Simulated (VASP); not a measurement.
Geometry relaxation, with input and output: Al₂O₃ (part 3 of 6)

The same run, continued: Al₂O₃ (10 atoms in the cell); Kohn-Sham DFT of a periodic cell, PBEsol, VASP PAW PBE potentials, recommended, no spin polarisation (VASP 6.6.1); cutoff 600 eV, 5×3×7 k-mesh, fermi-dirac of 0.05 eV. The structure derives from a Materials Project entry. The run did not end well. It belongs to a series of runs on one base structure; here: dispersion = none. The run did not end well; see the last part.

Geometry of the input (Å; fractional positions):
```
4.6138  0.0000  0.0000
0.0000  9.5633  0.0000
0.0000  0.0000  3.1199
Al 0.9830  0.8246  0.0000
Al 0.0170  0.1754  0.0000
Al 0.4830  0.6754  0.5000
Al 0.5170  0.3246  0.5000
O  0.5000  0.5000  0.5000
O  0.1236  0.7530  0.5000
O  0.3764  0.2530  0.0000
O  0.6236  0.7470  0.0000
O  0.0000  0.0000  0.0000
O  0.8764  0.2470  0.5000
```

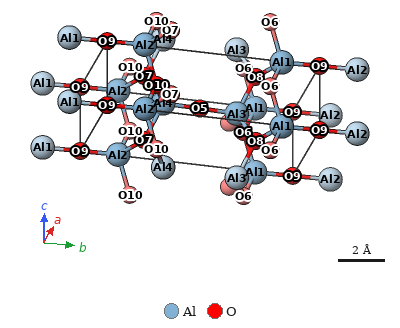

The structure as given in the input (ball-and-stick view of the cell of the calculation, seen at an oblique angle; neighbours outside the cell are drawn fainter; atoms are numbered from 1 in the order of the input).

**Parts of OUTCAR, continued**
```
 Routine SETGRP: Setting up the symmetry group for a
 simple orthorhombic supercell.

 Subroutine GETGRP returns: Found  8 space group operations
 (whereof  4 operations were pure point group operations)
 out of a pool of  8 trial point group operations.

The dynamic configuration has the point symmetry C_2h.
 The point group associated with its full space group is D_2h.

 Subroutine INISYM returns: Found  8 space group operations
 (whereof  4 operations are pure point group operations),
 and found     1 'primitive' translations

----------------------------------------------------------------------------------------

                                     Primitive cell

  volume of cell :     137.6572

  direct lattice vectors                    reciprocal lattice vectors
     4.613777000  0.000000000  0.000000000     0.216742162  0.000000000  0.000000000
     0.000000000  9.563279000  0.000000000     0.000000000  0.104566645  0.000000000
     0.000000000  0.000000000  3.119862000     0.000000000  0.000000000  0.320526998

  length of vectors
     4.613777000  9.563279000  3.119862000     0.216742162  0.104566645  0.320526998

  position of ions in fractional coordinates (direct lattice)
     0.982975000  0.824573000  0.000000000
     0.017025000  0.175427000  0.000000000
     0.482975000  0.675427000  0.500000000
     0.517025000  0.324573000  0.500000000
     0.500000000  0.500000000  0.500000000
     0.123635000  0.753050000  0.500000000
     0.376365000  0.253050000  0.000000000
     0.623635000  0.746950000  0.000000000
     0.000000000  0.000000000  0.000000000
     0.876365000  0.246950000  0.500000000

  ion indices of the primitive-cell ions
   primitive index   ion index
                 1           1
                 2           2
                 3           3
                 4           4
                 5           5
                 6           6
                 7           7
                 8           8
                 9           9
                10          10

----------------------------------------------------------------------------------------

 KPOINTS: k-points

Automatic generation of k-mesh.
 Grid dimensions read from file:
 generate k-points for:    5    3    7

 Generating k-lattice:

  Cartesian coordinates                     Fractional coordinates (reciprocal lattice)
     0.043348432  0.000000000  0.000000000     0.200000000  0.000000000  0.000000000
     0.000000000  0.034855548  0.000000000     0.000000000  0.333333333  0.000000000
     0.000000000  0.000000000  0.045789571     0.000000000  0.000000000  0.142857143

  Length of vectors
     0.043348432  0.034855548  0.045789571

  Shift w.r.t. Gamma in fractional coordinates (k-lattice)
     0.000000000  0.000000000  0.000000000

 Subroutine IBZKPT returns following result:
 ===========================================

 Found     24 irreducible k-points:

 Following reciprocal coordinates:
            Coordinates               Weight
  0.000000  0.000000  0.000000      1.000000
  0.200000  0.000000  0.000000      2.000000
  0.400000  0.000000  0.000000      2.000000
  0.000000  0.333333  0.000000      2.000000
  0.200000  0.333333  0.000000      4.000000
  0.400000  0.333333  0.000000      4.000000
  0.000000  0.000000  0.142857      2.000000
  0.200000  0.000000  0.142857      4.000000
  0.400000  0.000000  0.142857      4.000000
  0.000000  0.333333  0.142857      4.000000
  0.200000  0.333333  0.142857      8.000000
  0.400000  0.333333  0.142857      8.000000
  0.000000  0.000000  0.285714      2.000000
  0.200000  0.000000  0.285714      4.000000
  0.400000  0.000000  0.285714      4.000000
  0.000000  0.333333  0.285714      4.000000
  0.200000  0.333333  0.285714      8.000000
  0.400000  0.333333  0.285714      8.000000
  0.000000  0.000000  0.428571      2.000000
  0.200000  0.000000  0.428571      4.000000
  0.400000  0.000000  0.428571      4.000000
  0.000000  0.333333  0.428571      4.000000
  0.200000  0.333333  0.428571      8.000000
  0.400000  0.333333  0.428571      8.000000
   k-points           NKPTS =     24   k-points in BZ     NKDIM =     24   number of bands    NBANDS=     30
   number of dos      NEDOS =    301   number of ions     NIONS =     10
   total plane-waves  NPLWV =  89600
   dimension x,y,z NGX =    40 NGY =   80 NGZ =   28
   dimension x,y,z NGXF=    80 NGYF=  160 NGZF=   56
   ions per type =               4   6
   NGX,Y,Z   is equivalent  to a cutoff of  14.41, 13.91, 14.92 a.u.
   NGXF,Y,Z  is equivalent  to a cutoff of  28.83, 27.81, 29.84 a.u.
 SYSTEM =  unknown system
   PREC   = accura    normal or accurate (medium, high low for compatibility)
   ISTART =      0    job   : 0-new  1-cont  2-samecut
   ICHARG =      2    charge: 1-file 2-atom 10-const
   ISPIN  =      1    spin polarized calculation?
   LNONCOLLINEAR =      F non collinear calculations
   LSORBIT =      F    spin-orbit coupling
   LASPH  =      T    aspherical Exc in radial PAW
   ENCUT  =  600.0 eV  44.10 Ry    6.64 a.u.   9.21 19.10  6.23*2*pi/ulx,y,z
   NELM   =     80;   NELMIN=  2; NELMDL= -5     # of ELM steps
   EDIFF  = 0.1E-05   stopping-criterion for ELM
   LREAL  =      F    real-space projection
   EDIFFG = -.5E-02   stopping-criterion for IOM
   NSW    =     40    number of steps for IOM
   IBRION =      2    ionic relax: 0-MD 1-quasi-New 2-CG
   NFREE  =      1    steps in history (QN), initial steepest desc. (CG)
   ISIF   =      3    stress and relaxation
   ISYM   =      2    0-nonsym 1-usesym 2-fastsym
   POTIM  = 0.5000    time-step for ionic-motion
   TEBEG  =    0.0;   TEEND  =   0.0 temperature during run
   PSTRESS=    0.0 pullay stress
   NELECT =      48.0000    total number of electrons
   NUPDOWN=      -1.0000    fix difference up-down
   EMIN   =  10.00;   EMAX   =-10.00  energy-range for DOS
   EFERMI =   0.00;   METHOD = LEGACY
   ISMEAR =    -1;   SIGMA  =   0.05  broadening in eV -4-tet -1-fermi 0-gaus
   EFERMI_NEDOS =   21; number of points for ismear=-14 and -15
   IALGO  =     38    algorithm
   IMIX   =      4    mixing-type and parameters
     AMIX     =   0.40;   BMIX     =  1.00
     AMIX_MAG =   1.60;   BMIX_MAG =  1.00
  volume/ion in A,a.u.               =      13.77        92.90
  Fermi-wavevector in a.u.,A,eV,Ry     =   1.152274  2.177482 18.064926  1.327735
  Thomas-Fermi vector in A             =   2.288926
   LORBIT       =      0    0 simple, 1 ext, 2 COOP (PROOUT), +10 PAW based schemes
   GGA     = PS    functional components
   LHFCALC =     F    Hartree Fock is set to
   AEXX    =    0.0000 exact exchange contribution
   IVDW    =     0    specifies the selected vdW correction
   LEPSILON=     F    determine dielectric tensor
   LRPA    =     F    only Hartree local field effects (RPA)
 conjugate gradient relaxation of ions
 non-spin polarized calculation
  energy-cutoff  :      600.00
  volume of cell :      137.66
 maximum number of plane-waves:      4609
 NGX is ok and might be reduce to    40
   NGX = 19   NGY = 39   NGZ = 13

--------------------------------------- Ionic step        1  -------------------------------------------

 number of electron      47.9999997 magnetization

 Free energy of the ion-electron system (eV)
  ---------------------------------------------------
  ext. energy  EPLUGINS =         0.00000000
  ---------------------------------------------------
  free energy    TOTEN  =       -76.80486335 eV

  energy without entropy =      -76.80486335  energy(sigma->0) =      -76.80486335

------------------------ aborting loop because EDIFF is reached ----------------------------------------

  FORCE on cell =-STRESS in cart. coord.  units (eV):
  Direction    XX          YY          ZZ          XY          YZ          ZX
  --------------------------------------------------------------------------------------
  -------------------------------------------------------------------------------------
  Total       -1.1364730     -0.4484799     -5.1053489     -0.0000000      0.0000000      0.0000000
  in kB      -13.2272903     -5.2198111    -59.4206227     -0.0000000      0.0000000      0.0000000
  external PRESSURE =     -25.9559080 kB  Pullay stress =       0.0000000 kB

 VOLUME and BASIS-vectors are now :
 -----------------------------------------------------------------------------
  energy-cutoff  :      600.00
  volume of cell :      137.66
      direct lattice vectors                 reciprocal lattice vectors
     4.613777000  0.000000000  0.000000000     0.216742162  0.000000000  0.000000000
     0.000000000  9.563279000  0.000000000     0.000000000  0.104566645  0.000000000
     0.000000000  0.000000000  3.119862000     0.000000000  0.000000000  0.320526998

 POSITION                                       TOTAL-FORCE (eV/Angst)
 -----------------------------------------------------------------------------------
      4.53523      7.88562      0.00000        -0.050719     -0.075568      0.000000
      0.07855      1.67766      0.00000         0.050719      0.075568      0.000000
      2.22834      6.45930      1.55993        -0.050719      0.075568      0.000000
      2.38544      3.10398      1.55993         0.050719     -0.075568      0.000000
      2.30689      4.78164      1.55993         0.000000      0.000000      0.000000
      0.57042      7.20163      1.55993         0.156546     -0.071928      0.000000
      1.73646      2.41999      0.00000        -0.156546     -0.071928      0.000000
      2.87731      7.14329      0.00000         0.156546      0.071928      0.000000
      0.00000      0.00000      0.00000         0.000000      0.000000      0.000000
      4.04335      2.36165      1.55993        -0.156546      0.071928      0.000000
 -----------------------------------------------------------------------------------
    total drift:                                0.000000     -0.000000     -0.000000

  FREE ENERGIE OF THE ION-ELECTRON SYSTEM (eV)
  ---------------------------------------------------
  free  energy   TOTEN  =       -76.8048633546 eV

  energy  without entropy=      -76.8048633545  energy(sigma->0) =      -76.80486335

--------------------------------------- Ionic step        2  -------------------------------------------

 number of electron      48.0000005 magnetization

------------------------ aborting loop because EDIFF is reached ----------------------------------------

  FORCE on cell =-STRESS in cart. coord.  units (eV):
  Direction    XX          YY          ZZ          XY          YZ          ZX
  --------------------------------------------------------------------------------------
  -------------------------------------------------------------------------------------
  Total        2.4388422      0.8634284      1.5947086      0.0000000      0.0000000      0.0000000
  in kB       29.3260906     10.3823767     19.1757254      0.0000000      0.0000000      0.0000000
  external PRESSURE =      19.6280642 kB  Pullay stress =       0.0000000 kB

 VOLUME and BASIS-vectors are now :
 -----------------------------------------------------------------------------
  energy-cutoff  :      600.00
  volume of cell :      133.24
      direct lattice vectors                 reciprocal lattice vectors
     4.588481288  0.000000000  0.000000000     0.217937033  0.000000000  0.000000000
    -0.000000000  9.542588021  0.000000000     0.000000000  0.104793374  0.000000000
     0.000000000  0.000000000  3.043021178     0.000000000  0.000000000  0.328620782

 POSITION                                       TOTAL-FORCE (eV/Angst)
 -----------------------------------------------------------------------------------
      4.50793      7.86492      0.00000        -0.030395      0.364681      0.000000
      0.08055      1.67767      0.00000         0.030395     -0.364681     -0.000000
      2.21369      6.44896      1.52151        -0.030395     -0.364681      0.000000
      2.37479      3.09363      1.52151         0.030395      0.364681     -0.000000
      2.29424      4.77129      1.52151         0.000000     -0.000000      0.000000
      0.57481      7.18258      1.52151         0.154995     -0.240596      0.000000
      1.71943      2.41129      0.00000        -0.154995     -0.240596      0.000000
      2.86905      7.13130      0.00000         0.154995      0.240596      0.000000
      0.00000      0.00000      0.00000         0.000000     -0.000000      0.000000
      4.01367      2.36000      1.52151        -0.154995      0.240596      0.000000
 -----------------------------------------------------------------------------------
    total drift:                                0.000000     -0.000000      0.000000

  FREE ENERGIE OF THE ION-ELECTRON SYSTEM (eV)
  ---------------------------------------------------
  free  energy   TOTEN  =       -76.8511662886 eV

  energy  without entropy=      -76.8511662886  energy(sigma->0) =      -76.85116629

--------------------------------------- Ionic step        3  -------------------------------------------

 number of electron      48.0000007 magnetization

------------------------ aborting loop because EDIFF is reached ----------------------------------------

  FORCE on cell =-STRESS in cart. coord.  units (eV):
  Direction    XX          YY          ZZ          XY          YZ          ZX
  --------------------------------------------------------------------------------------
  -------------------------------------------------------------------------------------
  Total        1.4926860      0.5127738     -0.1980773      0.0000000      0.0000000      0.0000000
  in kB       17.7980066      6.1140461     -2.3617702      0.0000000      0.0000000      0.0000000
  external PRESSURE =       7.1834275 kB  Pullay stress =       0.0000000 kB

 VOLUME and BASIS-vectors are now :
 -----------------------------------------------------------------------------
  energy-cutoff  :      600.00
  volume of cell :      134.37
      direct lattice vectors                 reciprocal lattice vectors
     4.594984866  0.000000000  0.000000000     0.217628573  0.000000000  0.000000000
    -0.000000000  9.547907713  0.000000000     0.000000000  0.104734988  0.000000000
     0.000000000  0.000000000  3.062777107     0.000000000  0.000000000  0.326501069

 POSITION                                       TOTAL-FORCE (eV/Angst)
 -----------------------------------------------------------------------------------
      4.51495      7.87024      0.00000        -0.032767      0.244398      0.000000
      0.08004      1.67766      0.00000         0.032767     -0.244398      0.000000
      2.21746      6.45162      1.53139        -0.032767     -0.244398      0.000000
      2.37753      3.09629      1.53139         0.032767      0.244398      0.000000
      2.29749      4.77395      1.53139         0.000000      0.000000      0.000000
      0.57368      7.18748      1.53139         0.152111     -0.192503      0.000000
      1.72381      2.41353      0.00000        -0.152111     -0.192503     -0.000000
      2.87117      7.13438      0.00000         0.152111      0.192503      0.000000
      0.00000      0.00000      0.00000         0.000000      0.000000      0.000000
      4.02131      2.36043      1.53139        -0.152111      0.192503     -0.000000
 -----------------------------------------------------------------------------------
    total drift:                                0.000000     -0.000000      0.000000

  FREE ENERGIE OF THE ION-ELECTRON SYSTEM (eV)
  ---------------------------------------------------
  free  energy   TOTEN  =       -76.8579245067 eV

  energy  without entropy=      -76.8579245067  energy(sigma->0) =      -76.85792451

[... ionic steps 4 to 37 ...]

--------------------------------------- Ionic step       38  -------------------------------------------

 number of electron      48.0000004 magnetization

------------------------ aborting loop because EDIFF is reached ----------------------------------------

  FORCE on cell =-STRESS in cart. coord.  units (eV):
  Direction    XX          YY          ZZ          XY          YZ          ZX
  --------------------------------------------------------------------------------------
  -------------------------------------------------------------------------------------
  Total       -0.0692562      0.7101700     -0.4511882      0.0000000      0.0000000      0.0000000
  in kB       -0.8092330      8.2980760     -5.2719691      0.0000000      0.0000000      0.0000000
  external PRESSURE =       0.7389579 kB  Pullay stress =       0.0000000 kB

 VOLUME and BASIS-vectors are now :
```

Cost: the PBEsol cell relaxation behind this (10 atoms in its input) lasted 25 min of wall time on one MPI rank of Intel Xeon 6975P-C (Granite Rapids). Command: `mpirun -np 1 vasp_std > vasp.out`. The host was shared with other jobs.
